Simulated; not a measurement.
# Energy of W along a strain of the cell

System: W (Immm, 1 atom in the cell).
Method: DFT LDA, scalar-relativistic, plane waves, PAW, PAW set soft_1, no spin polarisation.

The 8 runs differ only in the geometry, by a strain of the cell at fixed fractional positions. Against run 4, the strain is εxz = 0.08 η and εzz = η. The structure derives from an entry of the Crystallography Open Database.

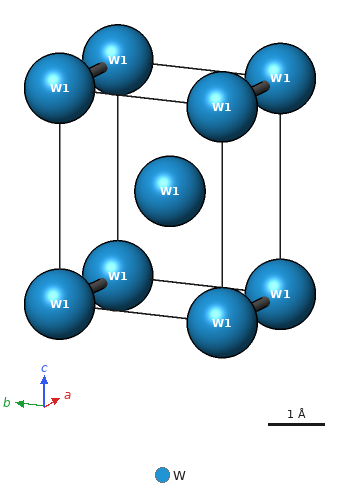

Figure 1. The structure of run 4 (ball-and-stick view of the cell 2 times as large as that of the calculation, set on its symmetry axes, seen at an oblique angle; atoms are numbered from 1 in the order of the input).

**Input of run 4**
```yaml
crystal:
  lattice:
    - [-0.2979718176, 1.9864787842, 1.9864787842]
    - [1.6885069666, 0.0, 1.6885069666]
    - [1.9864787842, 1.9864787842, -0.2979718176]
  atoms:
    - { symbol: W, position: [0.0, 0.0, 0.0] }
basis:
  ecutwfc: 420
kpoints:
  mp_grid: { grid: [20, 20, 20] }
hamiltonian:
  xc: lda
  pseudopotentials: { kind: paw, paw: { folder: soft_1 } }
scf:
  occupations: { method: gaussian, width: 0.15 }
output:
  forces: true
  stress: true
  eigenvalues: true
```

Command:
```bash
dft run input.yaml --threads 1 --pin off --max-ram 2048MiB --backend cpu --events-out ev --progress --plain --runs-dir out
```

Run 7 differs from it as follows:
```diff
-    - [-0.2979718176, 1.9864787842, 1.9864787842]
-    - [1.6885069666, 0.0, 1.6885069666]
+    - [-0.2979718176, 1.9864787842, 2.2099576474]
+    - [1.6885069666, 0.0, 1.9119858298]
```

**Results, with one run withheld**

| run | strain parameter η (%) | free energy per atom, from the lowest run given (meV) | pressure (GPa) |
| --- | --- | --- | --- |
| 1 | −15.3453 | 1340.10 | 116.95 |
| 2 | −11.5090 | 898.59 | 86.85 |
| 3 | −7.6726 | 563.09 | 61.60 |
| 4 | 0.0000 | 149.19 | 23.88 |
| 5 | 3.8363 | 45.94 | 9.44 |
| 6 | 7.6726 | 0.00 | −2.56 |
| 7 | 11.5090 | ? | ? |
| 8 | 15.3453 | 49.73 | −20.83 |

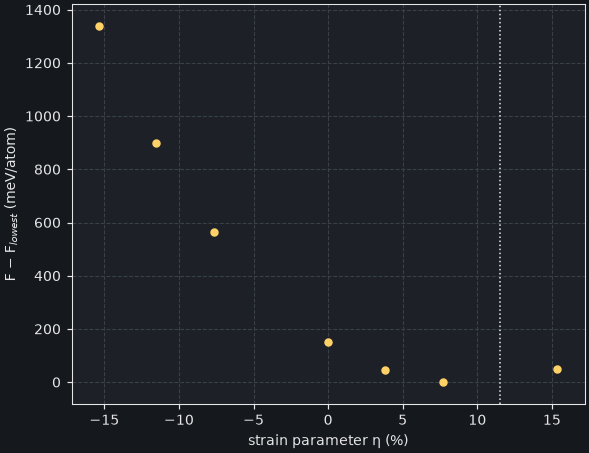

Figure 2. Free energy per atom of the runs given; the dotted line marks run 7.

What should run 7 give?

A cubic polynomial in the coordinate, fitted to the 7 runs given, misses them by at most 3.00 meV per atom. With x = η + 1.0961, it reads F = 187.07 − 39.92 x + 2.4278 x² − 0.031047 x³ (meV per atom). At run 7 it gives 7.44 meV per atom, and the run itself gives 3.40. The fit has its minimum at η = 9.1321 %. So low a polynomial doesn't follow these energies more closely.

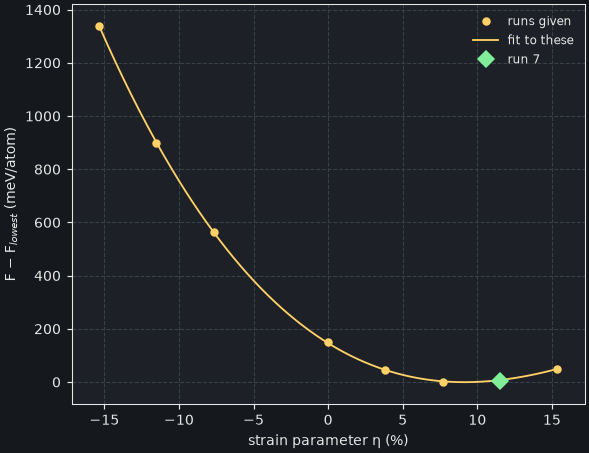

Figure 3. The fit and the withheld run.

**Output, shortened to warnings, some set-up lines, iterations and results (run 7)**
```
Warning: [file] the record states the generating functional pbe (its physics header spells it `PBE`), which answers neither for hamiltonian.xc's functional nor for the lda family's — results may be inconsistent (PPs are generated against a specific XC)
Basis set: ecut = 420 eV, 337 PW (Γ)
Symmetry: 4 space group operations
k-points: 2112 of 8000
Initial density: superposition of atomic densities (chi_scale 0.1, normalization cell)
[...]
SCF iter   1: F=—  HF=-10130.224445 eV  |F-HF|=—  |Δ(HF+E_count)|=         —  Δρ=6.43e-2  dr2=5.65e-1  ethr=3.10e-3  ⟨swp⟩=5.0  Hψ=122954  notcnv=0
SCF iter   2: F=—  HF=-10130.062165 eV  |F-HF|=—  |Δ(HF+E_count)|=   1.62e-1  Δρ=3.72e-2  dr2=1.86e-1  ethr=3.10e-3  ⟨swp⟩=2.0  Hψ=47830  notcnv=0  defer=57
SCF iter   3: F=—  HF=-10129.987087 eV  |F-HF|=—  |Δ(HF+E_count)|=   7.51e-2  Δρ=1.67e-3  dr2=1.90e-4  ethr=1.33e-3  ⟨swp⟩=2.5  Hψ=40877  notcnv=0  defer=83
SCF iter   4: F=—  HF=-10129.987229 eV  |F-HF|=—  |Δ(HF+E_count)|=   1.42e-4  Δρ=4.67e-4  dr2=4.03e-5  ethr=1.36e-6  ⟨swp⟩=2.1  Hψ=39522  notcnv=0  defer=83
SCF iter   5: F=—  HF=-10129.987213 eV  |F-HF|=—  |Δ(HF+E_count)|=   1.63e-5  Δρ=7.18e-5  dr2=4.56e-7  ethr=2.88e-7  ⟨swp⟩=2.4  Hψ=33144  notcnv=0  defer=83
SCF iter   6: F=-10129.987213 eV  HF=-10129.987213 eV  |F-HF|=9.52e-9  |Δ(HF+E_count)|=   1.11e-7  Δρ=1.18e-5  dr2=1.59e-8  ethr=7.14e-10  ⟨swp⟩=5.2  Hψ=108679  notcnv=0
SCF 1 converged in 6 iterations: F = -10129.987213 eV  dr2 = 1.59e-8
SCF converged after 6 iterations
Free energy (F): -10129.987213 eV
Harris-Foulkes:  -10129.987213 eV  (|F-HF|=9.52e-9)
Internal energy: -10129.978629 eV  (E = F + TS)
E sigma→0 (E₀):  -10129.982921 eV
Entropy (-TS):   -0.008583 eV (-8.583 meV/atom)
Fermi energy:    20.184803 eV
--- Per-component energies (eV) ---
  E_band       = -113.508947
  E_kinetic    = 421.128897
  E_local      = -627.253198  (includes V_loc(G=0)·N_el)
  E_nonlocal   = -19.304679
  E_hartree    = 255.068076
  E_xc         = -265.155313
  E_vxc        = -230.574694  (∫ρ·V_xc dr)
  E_paw        = -8324.573467  (= ΣΔE_a)
  E_vpaw       = -167.638323  (= ΣTr[D̂ρ^β])
  E_aug_tail   = 0.000150  (compensation charges beyond the density's cutoff)
  E_ewald      = -1570.172345
  E_core_change = 0.283249  (= ΣΔE_core)
  E_smearing   = -0.008583  (= −TS)
  E_closure    = -0.000000  (closes the sum)
  Σ components = -10129.987213   (vs F -10129.987213, Δ=0.00e0)
--- Forces (eV/Å), atoms counted from 1 ---
  atom   1  W      0.00000000     0.00000000    -0.00000000
  max |Σ_I F_I| component: 3.94e-31 eV/Å
--- Stress (GPa, compression-positive) ---
      -11.689905      -0.000000      21.393557
       -0.000000     -15.799258      -0.000000
       21.393557      -0.000000     -10.280453
  P = ⅓ Tr σ = -12.5899 GPa (-125.899 kbar)
```

Warnings of the run: the PAW datasets were made with another functional. Spin–orbit coupling is left out, which matters for W.

Run times: 8 timed runs behind this (LDA single point) took 3.7 to 7.4 s of wall time each (median 6.8 s), on one thread of AMD EPYC 9R45 (Zen 5). The hosts were shared, and the program was a development build.
